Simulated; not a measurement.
# SnS (F-43m): reference runs

Reference runs on SnS: the cell as given and a disturbed copy.

Program: an electronic-structure code. These are calculated values, not measurements. Logs are shortened: lines on timing, memory, paths and dates and some standing lists are left out, and cuts for length are marked.

### Step 1. The structure

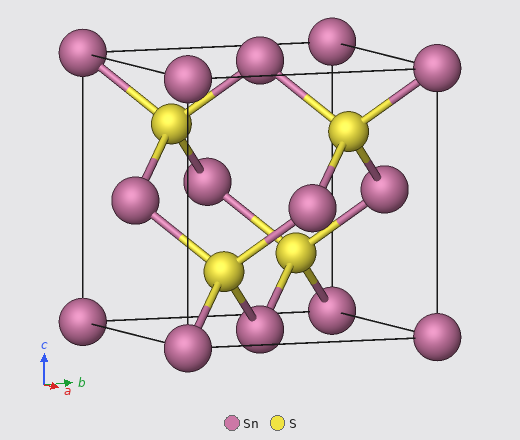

The structure, seen slightly off an axis (tin pink, sulfur yellow).

Measurements of this composition are mostly on another form, of space group No. 62.

### Step 2. Single point, PBE

Contents of input.yaml:

```yaml
crystal:
  lattice:
    - [0.0, 3.265142, 3.265142]
    - [3.265142, 0.0, 3.265142]
    - [3.265142, 3.265142, 0.0]
  atoms:
    - { symbol: Sn, position: [0.0, 0.0, 0.0] }
    - { symbol: S, position: [0.25, 0.25, 0.25] }
kpoints:
  mp_grid: { grid: [7, 7, 7] }
scf:
  occupations: { method: fermi_dirac, width: 0.05 }
hamiltonian:
  xc: pbe
  pseudopotentials: { kind: all_electron, lapw: { basis_error: 0.001 } }
output:
  forces: true
  stress: true
  eigenvalues: true
  populations: true
```

Potentials or basis: all-electron LAPW, scalar-relativistic.

Command:

```sh
dft run input.yaml --threads 1 --pin off --max-ram 3072MiB --backend cpu --events-out ev --progress --plain --runs-dir out
```

Standard output:

```text
Warning: RAYON_NUM_THREADS=1 ignored (pool sized by the plan → 1); use --threads N
Sn: projections on atomic orbitals take those of the free atom 1s2 2s2 2p6 3s2 3p6 3d10 4s2 4p6 4d10 5s2 5p2, of charge +0.00 (hamiltonian.pseudopotentials.projection_atoms)
S: projections on atomic orbitals take those of the free atom 1s2 2s2 2p6 3s2 3p4, of charge +0.00 (hamiltonian.pseudopotentials.projection_atoms)
LAPW: plane waves up to 7.084 Å⁻¹, error target 1.0e-3 eV per atom; small_component_spin mean_spin; S in spheres of 1.255 Å, 14 of its electrons in bands, Dirac shells []; Sn in spheres of 1.573 Å, 22 of its electrons in bands, Dirac shells [] (how accurate: hamiltonian.pseudopotentials.lapw.basis_error, Limitations)
Engine: dft, aarch64-unknown-linux-gnu
Pseudopotentials: kind: all_electron
Pseudopotential: Sn, LAPW, valence charge 22, lapw/all_electron/scalar/gaussian/Sn, Koelling and Harmon's equation, gaussian nucleus
Pseudopotential: S, LAPW, valence charge 14, lapw/all_electron/scalar/gaussian/S, Koelling and Harmon's equation, gaussian nucleus
Functional definition: PBE
  parameter kappa = 0.804
  parameter beta = 0.06672455060314922
  exchange = pbe_x(kappa = kappa, mu = beta*pi^2/3)
  correlation = pbe_c(beta = beta)
Crystal: 2 atoms, lattice volume = 69.620 Å³
Basis set: ecut = 191.17388571510446 eV, 411 PW (Γ), exchange–correlation at level 2
Bands: 22, of which v1, the nominal top of the filled ones, is band 18 counted from 1 (17 counted from 0)
Symmetry: 24 space group operations
Space group: F-43m (ITA 216), of the structure as read, at distance tolerance 4.1e-5 Å
k-points: 20 of 343 (time reversal used)
Non-local potential: Sn, projectors of the file, none
Non-local potential: S, projectors of the file, none
Initial density: superposition of atomic densities (chi_scale 0.1, normalization cell, long waves kept (reshape's long-wave potential 0.00 eV rms))
Initial wavefunctions: plane waves of lowest kinetic energy (no species holds an atomic orbital)
Functional: x = pbe(κ = 0.804, μ = 0.2195149727645171), c = pbe(β = 0.06672455060314922)
iter 1 solved again at ethr=5.15e-3 eV; its pass at ethr=1.00e-1 eV (dr2=1.85e0 eV) is discarded
SCF iter   1: F=—  HF=-178953.050226 eV  |F-HF|=—  |Δ(HF+E_count)|=         —  Δρ=3.19e-2  dr2=1.85e0  ethr=5.15e-3  ⟨swp⟩=2.0  Hψ=2933  notcnv=0
preconditioner: auto → none  [insulator: Δε(μ)=1.132 eV  Ē_g=16.817 eV  σ=0.050 eV  W_gap=1.00  n_scr=14 (ndim 8)  ℏωp=19.9 eV  f_vac=0.184  D(μ)=0.00/eV (n_scr^D=0)  ε∞_Penn≈2.4]
SCF iter   2: F=—  HF=-178952.621660 eV  |F-HF|=—  |Δ(HF+E_count)|=   4.29e-1  Δρ=1.60e-2  dr2=3.20e-1  ethr=5.15e-3  ⟨swp⟩=3.0  Hψ=1467  notcnv=0
SCF iter   3: F=—  HF=-178952.464022 eV  |F-HF|=—  |Δ(HF+E_count)|=   1.58e-1  Δρ=4.85e-3  dr2=3.37e-2  ethr=8.90e-4  ⟨swp⟩=2.6  Hψ=1416  notcnv=0
iter 4 solved again at ethr=7.49e-6 eV; its pass at ethr=9.37e-5 eV (dr2=2.69e-3 eV) is discarded
SCF iter   4: F=—  HF=-178952.465007 eV  |F-HF|=—  |Δ(HF+E_count)|=         —  Δρ=1.31e-3  dr2=2.71e-3  ethr=7.49e-6  ⟨swp⟩=2.0  Hψ=2304  notcnv=0
the basis was enlarged: its passes take 117.3 KiB over the memory plan, 1 of 1 planned eigensolver slots
SCF iter   5: F=—  HF=-178952.463841 eV  |F-HF|=—  |Δ(HF+E_count)|=   1.17e-3  Δρ=5.74e-4  dr2=5.51e-4  ethr=7.49e-6  ⟨swp⟩=2.0  Hψ=1322  notcnv=0
SCF iter   6: F=—  HF=-178952.463661 eV  |F-HF|=—  |Δ(HF+E_count)|=   1.80e-4  Δρ=4.74e-5  dr2=3.77e-6  ethr=1.53e-6  ⟨swp⟩=2.0  Hψ=1321  notcnv=0
SCF iter   7: F=—  HF=-178952.463662 eV  |F-HF|=—  |Δ(HF+E_count)|=   1.32e-6  Δρ=1.26e-5  dr2=2.60e-7  ethr=1.05e-8  ⟨swp⟩=3.0  Hψ=1373  notcnv=0
SCF iter   8: F=-178952.463663 eV  HF=-178952.463663 eV  |F-HF|=2.01e-9  |Δ(HF+E_count)|=   1.73e-7  Δρ=1.79e-6  dr2=5.82e-9  ethr=7.22e-10  ⟨swp⟩=3.0  Hψ=1406  notcnv=0
SCF 1 converged in 8 iterations: F = -178952.463663 eV  dr2 = 5.82e-9
SCF converged after 8 iterations
Free energy (F): -178952.463663 eV
Harris-Foulkes:  -178952.463663 eV  (|F-HF|=2.01e-9)
Internal energy: -178952.462984 eV  (E = F + TS)
E sigma→0 (E₀):  -178952.463323 eV
Entropy (-TS):   -0.000679 eV (-0.339 meV/atom)
Fermi energy:    6.291177 eV
--- Per-component energies (eV) ---
  E_band       = -2130.086771
  E_kinetic    = 187694.180117
  E_xc         = -5193.701251
  E_electrostatic = -361452.941849  (all electrons and nuclei)
  E_smearing   = -0.000679  (= −TS)
  E_closure    = 0.000000  (closes the sum)
  E_atoms      = -178944.192787  (free atoms, spherical and without spin; not in F)
  Σ components = -178952.463663   (vs F -178952.463663, Δ=0.00e0)
  Basis errors (estimates in eV, not in F): energy 4.1e-4 per atom: plane waves 3.9e-4 (2.3e-4 summed), levels above the bands 4.6e-58, relativity 2.9e-8, radial functions 2.2e-5, core shells 9.8e-10; eigenvalues (radial functions only) 6.3e-6; not estimated: angular momenta, meshes, grids; target (lapw.basis_error) 1.0e-3; muffin-tin radii S 1.255 Å, Sn 1.573 Å
--- Forces (eV/Å), atoms counted from 1 ---
  atom   1  Sn     0.00000000    -0.00000000     0.00000000
  atom   2  S     -0.00000000     0.00000000    -0.00000000
  max |Σ_I F_I| component: 5.55e-17 eV/Å
--- Stress (GPa, compression-positive) ---
       -0.063840      -0.000000      -0.000000
       -0.000000      -0.063840       0.000000
       -0.000000       0.000000      -0.063840
  P = ⅓ Tr σ = -0.0638 GPa (-0.638 kbar)
--- Band table (eV; the first three rows and the last of 20) ---
  k-point 0: bands = ["-199.1783", "-143.9571", "-143.9571", "-143.9571", "-123.4401", "-79.2254", "-79.2254", "-79.2254", "-15.4483", "-15.4483", "-15.4483", "-15.4361", "-15.4361", "-6.7499", "1.2337", "3.8462", "3.8462", "3.8462", "8.0364", "8.0364", "8.0364", "11.6745"]
  k-point 1: bands = ["-199.1783", "-143.9571", "-143.9571", "-143.9571", "-123.4401", "-79.2254", "-79.2254", "-79.2254", "-15.4489", "-15.4475", "-15.4475", "-15.4360", "-15.4360", "-6.6614", "0.7414", "3.7422", "3.7422", "4.1025", "7.9778", "8.2227", "8.2227", "12.4246"]
  k-point 2: bands = ["-199.1783", "-143.9571", "-143.9571", "-143.9571", "-123.4401", "-79.2254", "-79.2254", "-79.2254", "-15.4504", "-15.4460", "-15.4460", "-15.4355", "-15.4355", "-6.4427", "-0.1302", "3.5364", "3.5364", "4.2682", "8.4319", "8.5510", "8.5510", "13.0435"]
  k-point 19: bands = ["-199.1783", "-143.9571", "-143.9571", "-143.9571", "-123.4401", "-79.2254", "-79.2254", "-79.2254", "-15.4540", "-15.4435", "-15.4403", "-15.4369", "-15.4344", "-6.0257", "-1.0276", "2.2883", "2.7308", "6.0528", "7.9842", "8.7787", "10.3865", "11.5891"]
--- Löwdin populations: 2 sites ---
  site symbol       q [e]
     0     Sn     49.5272
     1      S     16.4153
  spilling = 0.000871 (of n_electrons = 66.000000)
```

It took 9.2 s on 1 thread of Arm Neoverse V1, shared host; peak memory 0.25 GiB.

What came out:

| Property | Result |
| --- | --- |
| Free energy | -178952.4637 eV |
| Pressure | -0.1 GPa |
| Band gap on the k mesh | 0.40 eV, indirect (least direct gap 0.81 eV) |
| Loewdin charges | Sn +0.47; S -0.42 e |

Caveat: spin-orbit coupling is left out, which moves the levels of the heavy elements; an odd mesh through Γ misses points on the zone boundary, where band edges often lie.

### Step 3. Single point, PBE (atoms moved at random, drawn with an rms of 0.05 Å)

Edit input.yaml of step 2 so:

```diff
@@ -6,4 +6,4 @@
   atoms:
-    - { symbol: Sn, position: [0.0, 0.0, 0.0] }
-    - { symbol: S, position: [0.25, 0.25, 0.25] }
+    - { symbol: Sn, position: [-0.00702, 0.001723, -0.000284] }
+    - { symbol: S, position: [0.2619, 0.247665, 0.250687] }
 kpoints:
```

Potentials or basis: all-electron LAPW, scalar-relativistic.

Command:

```sh
dft run input.yaml --threads 1 --pin off --max-ram 3072MiB --backend cpu --events-out ev --progress --plain --runs-dir out
```

Standard output:

```text
Warning: RAYON_NUM_THREADS=1 ignored (pool sized by the plan → 1); use --threads N
Sn: projections on atomic orbitals take those of the free atom 1s2 2s2 2p6 3s2 3p6 3d10 4s2 4p6 4d10 5s2 5p2, of charge +0.00 (hamiltonian.pseudopotentials.projection_atoms)
S: projections on atomic orbitals take those of the free atom 1s2 2s2 2p6 3s2 3p4, of charge +0.00 (hamiltonian.pseudopotentials.projection_atoms)
LAPW: plane waves up to 7.278 Å⁻¹, error target 1.0e-3 eV per atom; small_component_spin mean_spin; S in spheres of 1.217 Å, 14 of its electrons in bands, Dirac shells []; Sn in spheres of 1.540 Å, 22 of its electrons in bands, Dirac shells [] (how accurate: hamiltonian.pseudopotentials.lapw.basis_error, Limitations)
[... 9 set-up lines as earlier in the session ...]
Crystal: 2 atoms, lattice volume = 69.620 Å³
Basis set: ecut = 201.82918342994316 eV, 459 PW (Γ), exchange–correlation at level 2
Bands: 22, of which v1, the nominal top of the filled ones, is band 18 counted from 1 (17 counted from 0)
Symmetry: 1 space group operations
Space group: P1 (ITA 1), of the structure as read, at distance tolerance 4.1e-5 Å
k-points: 172 of 343 (time reversal used)
[... 5 set-up lines as earlier in the session ...]
iter 1 solved again at ethr=5.32e-3 eV; its pass at ethr=1.00e-1 eV (dr2=1.91e0 eV) is discarded
SCF iter   1: F=—  HF=-178953.044692 eV  |F-HF|=—  |Δ(HF+E_count)|=         —  Δρ=3.23e-2  dr2=1.91e0  ethr=5.32e-3  ⟨swp⟩=2.0  Hψ=25286  notcnv=0
preconditioner: auto → none  [insulator: Δε(μ)=1.087 eV  Ē_g=16.821 eV  σ=0.050 eV  W_gap=1.00  n_scr=14 (ndim 8)  ℏωp=19.9 eV  f_vac=0.188  D(μ)=0.00/eV (n_scr^D=0)  ε∞_Penn≈2.4]
SCF iter   2: F=—  HF=-178952.614732 eV  |F-HF|=—  |Δ(HF+E_count)|=   4.30e-1  Δρ=1.67e-2  dr2=3.48e-1  ethr=5.32e-3  ⟨swp⟩=3.0  Hψ=12639  notcnv=0
iter 3 solved again at ethr=9.10e-5 eV; its pass at ethr=9.68e-4 eV (dr2=3.28e-2 eV) is discarded
SCF iter   3: F=—  HF=-178952.457281 eV  |F-HF|=—  |Δ(HF+E_count)|=   1.57e-1  Δρ=4.88e-3  dr2=3.29e-2  ethr=9.10e-5  ⟨swp⟩=2.0  Hψ=19935  notcnv=0
SCF iter   4: F=—  HF=-178952.458338 eV  |F-HF|=—  |Δ(HF+E_count)|=         —  Δρ=1.38e-3  dr2=3.04e-3  ethr=9.10e-5  ⟨swp⟩=2.0  Hψ=11994  notcnv=0
the basis was enlarged: its passes take 111.6 KiB over the memory plan, 1 of 1 planned eigensolver slots
SCF iter   5: F=—  HF=-178952.457112 eV  |F-HF|=—  |Δ(HF+E_count)|=   1.23e-3  Δρ=5.92e-4  dr2=5.92e-4  ethr=8.43e-6  ⟨swp⟩=2.0  Hψ=11341  notcnv=0
SCF iter   6: F=—  HF=-178952.456928 eV  |F-HF|=—  |Δ(HF+E_count)|=   1.83e-4  Δρ=5.26e-5  dr2=4.69e-6  ethr=1.64e-6  ⟨swp⟩=2.0  Hψ=11341  notcnv=0
SCF iter   7: F=—  HF=-178952.456930 eV  |F-HF|=—  |Δ(HF+E_count)|=   1.13e-6  Δρ=1.45e-5  dr2=3.51e-7  ethr=1.30e-8  ⟨swp⟩=3.0  Hψ=11809  notcnv=0
SCF iter   8: F=-178952.456930 eV  HF=-178952.456930 eV  |F-HF|=2.50e-8  |Δ(HF+E_count)|=   1.85e-7  Δρ=4.05e-6  dr2=2.68e-8  ethr=9.76e-10  ⟨swp⟩=3.0  Hψ=12026  notcnv=0
SCF 1 converged in 8 iterations: F = -178952.456930 eV  dr2 = 2.68e-8
SCF converged after 8 iterations
Free energy (F): -178952.456930 eV
Harris-Foulkes:  -178952.456930 eV  (|F-HF|=2.50e-8)
Internal energy: -178952.456273 eV  (E = F + TS)
E sigma→0 (E₀):  -178952.456602 eV
Entropy (-TS):   -0.000656 eV (-0.328 meV/atom)
Fermi energy:    6.298618 eV
--- Per-component energies (eV) ---
  E_band       = -2130.181183
  E_kinetic    = 187694.220519
  E_xc         = -5193.709673
  E_electrostatic = -361452.967119  (all electrons and nuclei)
  E_smearing   = -0.000656  (= −TS)
  E_closure    = 0.000000  (closes the sum)
  E_atoms      = -178944.192787  (free atoms, spherical and without spin; not in F)
  Σ components = -178952.456930   (vs F -178952.456930, Δ=0.00e0)
  Basis errors (estimates in eV, not in F): energy 4.3e-4 per atom: plane waves 4.1e-4 (2.4e-4 summed), levels above the bands 4.6e-58, relativity 5.3e-8, radial functions 2.1e-5, core shells 2.0e-9; eigenvalues (radial functions only) 4.8e-6; not estimated: angular momenta, meshes, grids; target (lapw.basis_error) 1.0e-3; muffin-tin radii S 1.217 Å, Sn 1.540 Å
--- Forces (eV/Å), atoms counted from 1 ---
  atom   1  Sn    -0.02902999     0.13056672     0.09798046
  atom   2  S      0.02904844    -0.13061233    -0.09802534
  max |Σ_I F_I| component: 4.56e-5 eV/Å
--- Stress (GPa, compression-positive) ---
       -0.016969      -0.258750      -0.346169
       -0.258750      -0.025982       0.052009
       -0.346169       0.052009      -0.021746
  P = ⅓ Tr σ = -0.0216 GPa (-0.216 kbar)
--- Band table (eV; the first three rows and the last of 172) ---
  k-point 0: bands = ["-199.1808", "-143.9648", "-143.9589", "-143.9550", "-123.4422", "-79.2344", "-79.2286", "-79.2195", "-15.4546", "-15.4533", "-15.4478", "-15.4376", "-15.4361", "-6.7564", "1.2342", "3.6709", "3.8670", "3.9840", "7.9299", "8.0115", "8.1841", "11.6666"]
  k-point 1: bands = ["-199.1808", "-143.9648", "-143.9589", "-143.9550", "-123.4422", "-79.2344", "-79.2286", "-79.2195", "-15.4543", "-15.4530", "-15.4476", "-15.4377", "-15.4358", "-6.6678", "0.7368", "3.6013", "3.8653", "4.1134", "7.9517", "8.1073", "8.3765", "12.4090"]
  k-point 2: bands = ["-199.1808", "-143.9648", "-143.9589", "-143.9550", "-123.4422", "-79.2344", "-79.2286", "-79.2195", "-15.4550", "-15.4510", "-15.4473", "-15.4379", "-15.4345", "-6.4489", "-0.1397", "3.3992", "3.6706", "4.2768", "8.3415", "8.4309", "8.7709", "13.0210"]
  k-point 171: bands = ["-199.1808", "-143.9648", "-143.9589", "-143.9550", "-123.4422", "-79.2344", "-79.2286", "-79.2195", "-15.4546", "-15.4513", "-15.4487", "-15.4358", "-15.4323", "-6.1470", "-1.0051", "2.8200", "3.2589", "5.0769", "8.4482", "9.1307", "9.3512", "12.9583"]
--- Löwdin populations: 2 sites ---
  site symbol       q [e]
     0     Sn     49.5272
     1      S     16.4151
  spilling = 0.000875 (of n_electrons = 66.000000)
```

populations.tsv:

```text
# site	symbol	l	j	q
# orbitals = lowdin
# n_electrons = 66.000000
# spilling = 0.000875
# projection_atom_Sn: 1s2 2s2 2p6 3s2 3p6 3d10 4s2 4p6 4d10 5s2 5p2
# projection_atom_S: 1s2 2s2 2p6 3s2 3p4
0	Sn	0_1S	-	2.000000
0	Sn	0_2S	-	1.999995
0	Sn	0_3S	-	1.999921
0	Sn	0_4S	-	1.998862
0	Sn	0_5S	-	1.919547
0	Sn	1_2P	-	6.000000
0	Sn	1_3P	-	5.999993
0	Sn	1_4P	-	5.999026
0	Sn	1_5P	-	1.611963
0	Sn	2_3D	-	10.000000
0	Sn	2_4D	-	9.997908
1	S	0_1S	-	1.999953
1	S	0_2S	-	1.996628
1	S	0_3S	-	1.820700
1	S	1_2P	-	5.999580
1	S	1_3P	-	4.598206
```

Wall time 68 s (1 thread of Arm Neoverse V1, shared host); peak memory 0.49 GiB.

Results:

```yaml
Free_energy: -178952.4569 eV
Pressure: 0.0 GPa
Largest_force: 0.166 eV/Å
Band_gap_on_the_k_mesh: 0.35 eV, indirect (least direct gap 0.80 eV)
Loewdin_charges: Sn +0.47; S -0.42 e
```

Forces on the atoms (eV/Å):
```
Sn  -0.029  0.131  0.098
S    0.029 -0.131 -0.098
```

Levels at points of the mesh, in eV from the valence-band top:
```csv
k point,band 14,band 15,band 16,band 17,band 18,band 19,band 20,band 21,band 22
"(0.00, 0.00, 0.00)",-12.86,-4.87,-2.43,-2.23,-2.12,1.83,1.91,2.08,5.57
```

Caveat: spin-orbit coupling is left out, which moves the levels of the heavy elements; an odd mesh through Γ misses points on the zone boundary, where band edges often lie.
